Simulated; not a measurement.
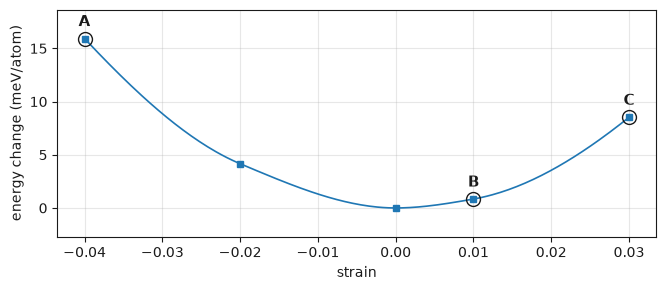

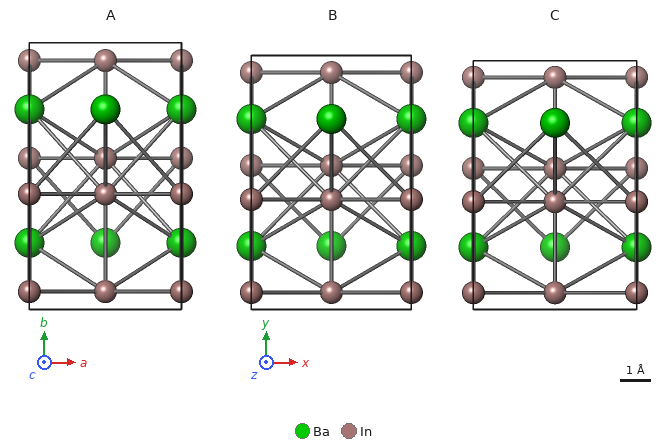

Crystalline BaIn₂ (Imma): the cell is strained along x and oppositely along y, with the atoms kept at their fractional coordinates. x, y and z are the Cartesian axes of the input. The lettered frames are marked on the plot. The picture is a ball-and-stick view of the conventional cell (2 times the calculation's cell), seen along the c axis. Lengths and directions refer to the drawn axes.

All numbers below come from DFT PBE, scalar-relativistic, plane waves, PAW. Settings: plane-wave cutoff 420 eV; k-point mesh 10 × 10 × 10; occupations gaussian; smearing width 0.15 eV; no spin polarisation. Energies (free energies at the smearing named) are counted from the relaxed crystal.

### Describe the profile.

The lowest computed point lies at the strain 0.00 (0.0 meV/atom). The curvature at zero strain, (1/V) d²E/dε², is about 94 GPa; it is C₁₁ + C₂₂ − 2C₁₂ with clamped ions. The distortion keeps the space group Imma. At the strain −0.04 the cell of the drawing goes a 5.329 → 5.116 Å, b 8.629 → 8.975 Å.

Run times: 5 of the runs behind this (PBE single point; inputs of 6 atoms) took 95 s to 1.9 min of wall time each (median 96 s), on one thread of Arm Neoverse V1. Launch command: `dft run input.yaml --threads 1 --pin off --max-ram 2560MiB --backend cpu --events-out ev --progress --plain --runs-dir out`. The hosts were shared, and the program was a development build.
